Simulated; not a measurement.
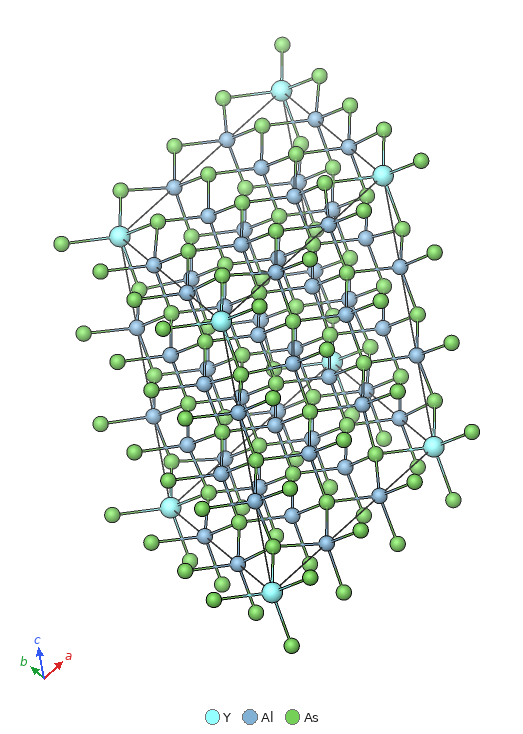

View slightly off an axis, drawn as a ball-and-stick model. One simulation cell is framed, with atoms on its boundary repeated. Some atoms of the next cells are drawn as well.

The box has a = 12.008 Å, b = 12.008 Å, c = 12.008 Å, α = 60.00°, β = 60.00°, γ = 60.00°.

Bonds shown: Al–As up to 3.09 Å, As–Y up to 3.39 Å (cut-off distances).

The composition is YAl$_{26}$As$_{27}$.

> To which lattice type does it belong?

Face-centred cubic.

> Which atoms are bonded to Y?

Four As in a tetrahedral arrangement at about 2.7 Å.

> What surrounds each Al atom?

Four As in a tetrahedral arrangement at about 2.4 Å.

> What kind of network do the bonds form?

The bonds build a three-dimensional framework.

The model was built from a structure as deposited in the Crystallography Open Database, repeated into a supercell with a point defect put in. The atoms were relaxed in a fixed cell with the program, DFT, PBE, plane-wave PAW, scalar-relativistic.

Cost: a run of the calculation behind this (54 atoms in its input) took 71 s of wall time on 4 threads of AMD EPYC 7B13 (Zen 3), with a peak memory of 5.5 GiB. The host was shared with other jobs. The program was a development build.
